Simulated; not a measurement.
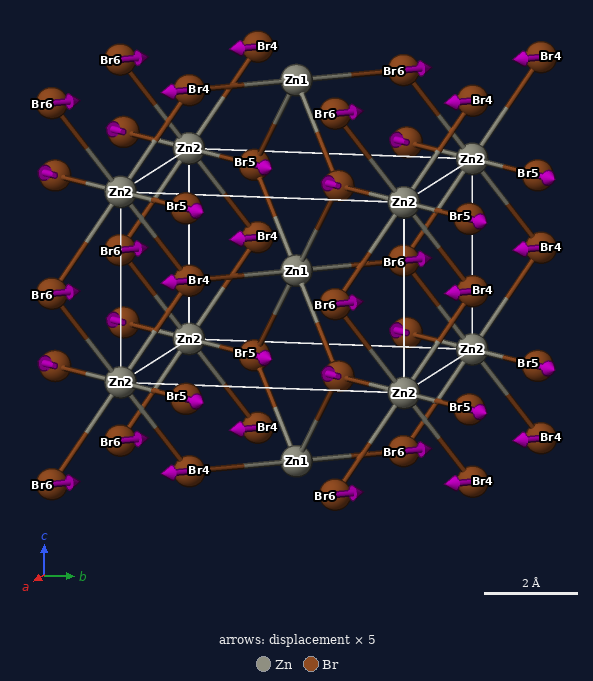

This is a relaxation of crystalline ZnBr2 (a generated structure, set up in P4_2/mnm). The starting structure is drawn; purple arrows show the displacements (the part carried along by the change of the cell is left out), 5 times their true length.

A ball-and-stick model of the cell of the calculation, seen slightly off an axis.

Case: F → Br on all its sites, cell and atoms relaxed.

The calculation used DFT PBE, scalar-relativistic, plane waves, PAW. Settings: plane-wave cutoff 420 eV; k-point mesh 4 × 4 × 8; occupations gaussian; smearing width 0.02 eV; no spin polarisation; cell and atoms relaxed; force threshold 0.01 eV/Å; at most 60 steps.

Question: Atoms of which element are displaced furthest, and by how much?

Answer: Bromine: up to 0.15 Å, against 0.00 Å for zinc.

Question: What did the optimiser do to the structure, and how much energy did it gain?

Answer: After 7 accepted moves (8 points after the start) the energy has fallen by 0.300 eV per cell of the calculation. Largest force component: 0.06 eV/Å at the start, 0.00055 eV/Å at the end. The pressure goes from −2.49 to 0.01 GPa. At 1 point the geometry stayed and the basis and grid were re-selected for the new cell (energy shift of 1.7 meV per cell of the calculation at most each time). The largest moves relative to the cell, 0.15 Å, are those of Br atoms. Zn stays in place. The volume changes by +3.5 %, with a = b 6.301 → 6.800 Å (+7.9 %), c 4.169 → 3.705 Å (−11.1 %). Some distances before and after: Br–Zn 2.712 → 3.076 Å, Br–Zn 2.717 → 2.536 Å. Among the angles between lasting bonds that change: Br–Zn–Br 100.2° → 93.9°, Zn–Br–Zn 100.2° → 93.9°, Br–Zn–Br 79.8° → 86.1°. The space group stays P4_2/mnm (No. 136).

Timing: the PBE cell relaxation behind this (6 atoms in its input) took 2.4 min (wall time) on one thread of Intel Xeon Platinum 8259CL (Skylake/Cascade Lake), with a peak memory of 0.53 GiB. Command: `dft run input.yaml --threads 1 --pin off --max-ram 2560MiB --backend cpu --events-out ev --progress --plain --runs-dir out`. The host was shared, and the program was a development build.
